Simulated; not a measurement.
The calculation's input:

```
crystal:
  lattice:
    - [3.3534674495, 0.0, 0.0]
    - [-1.6767337247, 2.904188002, 0.0]
    - [0.0, 0.0, 12.9282593167]
  atoms:
    - { symbol: Te, position: [0.3333333333, 0.6666666667, 0.1115803588] }
    - { symbol: Te, position: [0.6666666667, 0.3333333333, 0.6115934051] }
    - { symbol: Te, position: [0.6666666667, 0.3333333333, 0.8884196412] }
    - { symbol: Te, position: [0.3333333333, 0.6666666667, 0.3884065949] }
    - { symbol: Mo, position: [0.3333333333, 0.6666666667, 0.7500069101] }
    - { symbol: Mo, position: [0.6666666667, 0.3333333333, 0.2499930899] }
basis:
  ecutwfc: 420
kpoints:
  mp_grid: { grid: [12, 12, 4] }
hamiltonian:
  xc: pbe
  dispersion: d3bj
scf:
  occupations: { method: gaussian, width: 0.01 }
output:
  forces: true
  stress: true
  eigenvalues: true
  write_density: true
  write_potential: true
  elf: true
  volumetric_format: npy
relax:
  adjacent_minimum: "off"
  f_tol: 0.008
  max_steps: 50
  cell: { stress_tol: 0.08, p_target: 10.0 }
```

Launched as:

```sh
dft run input.yaml --threads 1 --pin off --max-ram 2560MiB --backend cpu --events-out ev --progress --plain --runs-dir out
```

Below, planes, directions and counts refer to the conventional cell (a = 3.36 Å, b = 3.36 Å, c = 12.94 Å, α = 90.00°, β = 90.00°, γ = 120.00°).

The fields are those of the relaxed geometry.

Space group P6₃/mmc; a cell that goes back to a database of computed crystals (as listed there, or changed since), not necessarily the ambient phase; computed pressure about 10 GPa in this cell; computed without spin polarisation.

Computed with DFT PBE+D3(BJ), scalar-relativistic, plane waves, PAW.

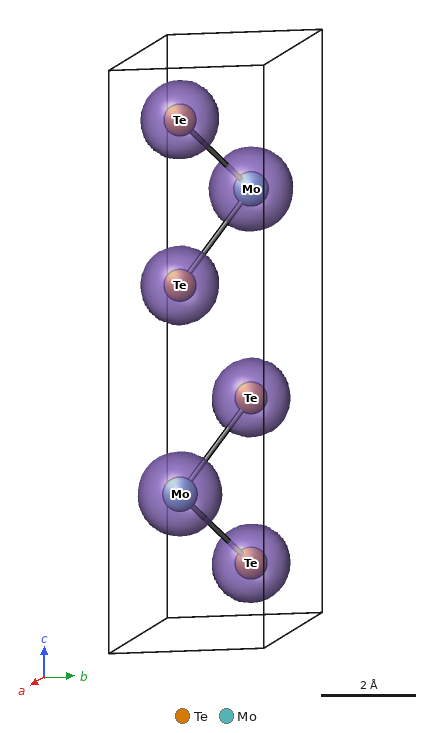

Te₂Mo. Isosurface of the valence charge density (pseudo) at 1 e/Å³ (purple), seen slightly off an axis. Sticks mark near contacts.

Question: What does this surface tell about the bonding?

Answer: At this value the density breaks into separate islands; it holds about 65 % of the electrons treated as valence (semicore included). It bridges none of the near contacts. It is pinched off along the shortest Te–Mo (2.67 Å) contacts. On the grid the lowest density along these lines, outside the cores, is 0.48 e/Å³ (Te–Mo, 2.67 Å).

Question: Does the calculation make it a metal, or give it a gap?

Answer: It has no gap at the Fermi level in this calculation; for some compounds with open d or f shells that is a failure of the functional, or of the magnetic order tried, and not a property.

Run time: the run behind this (6 atoms in its input) took 71 s of wall time on one thread of Intel Xeon 6975P-C (Granite Rapids), with a peak memory of 0.62 GiB. The host was shared, so the time is rough. The program was a development build.
